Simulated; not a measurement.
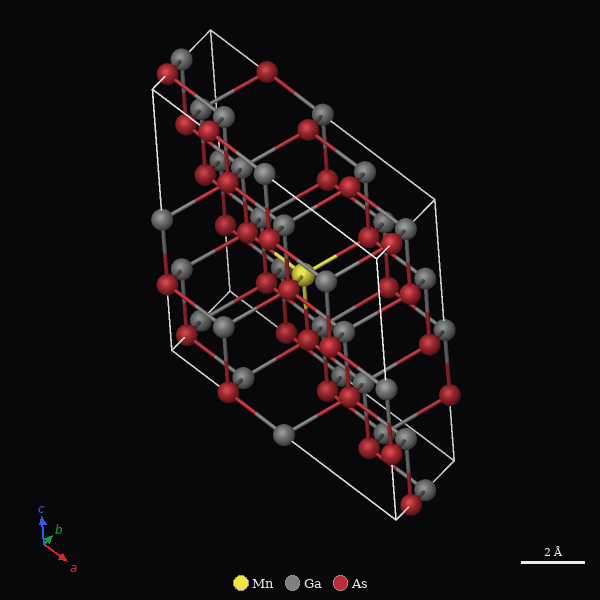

A ball-and-stick rendering, viewed slightly off an axis. The parallelepiped is the supercell. The host is GaAs, in a cell of 32 sites, and the cell carries a charge of -1.

> What kind of defect was put in?

Manganese on a gallium site (a substitutional impurity). It is bonded to four As in a tetrahedral arrangement at about 2.4 Å.

The numbers come from DFT PBEsol, scalar-relativistic, plane waves, PAW, using plane waves up to 420 eV, the zone sampled with 3×3×3 points, Gaussian smearing of 0.02 eV, collinear spins.

> Does the defective cell carry a moment?

Yes, 5.0 μB in the cell.

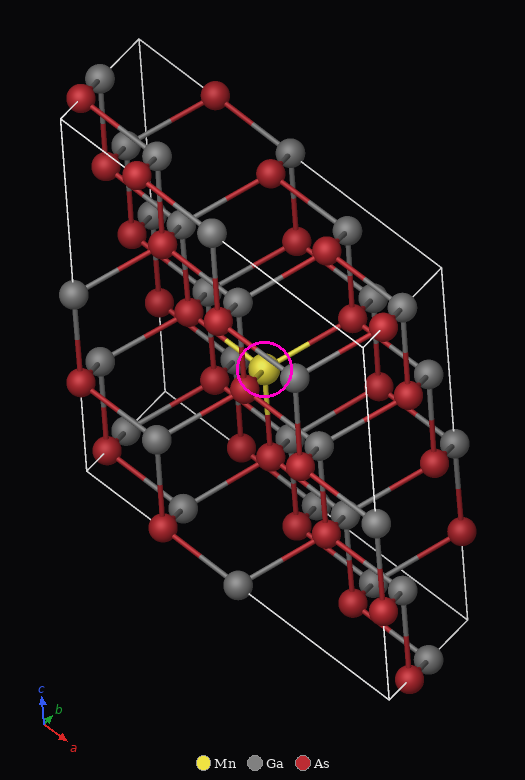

The same cell with a ring at the defect's site.

The atoms were relaxed in the host's cell with the program, DFT PBEsol, scalar-relativistic, plane waves, PAW.

Time and hardware: the PBEsol relaxation behind this (32 atoms in its input) took 19 min on 4 threads of Intel Xeon at 2.7 GHz, with a peak memory of 6.1 GiB. The machine was shared with other jobs. The program was a development build.
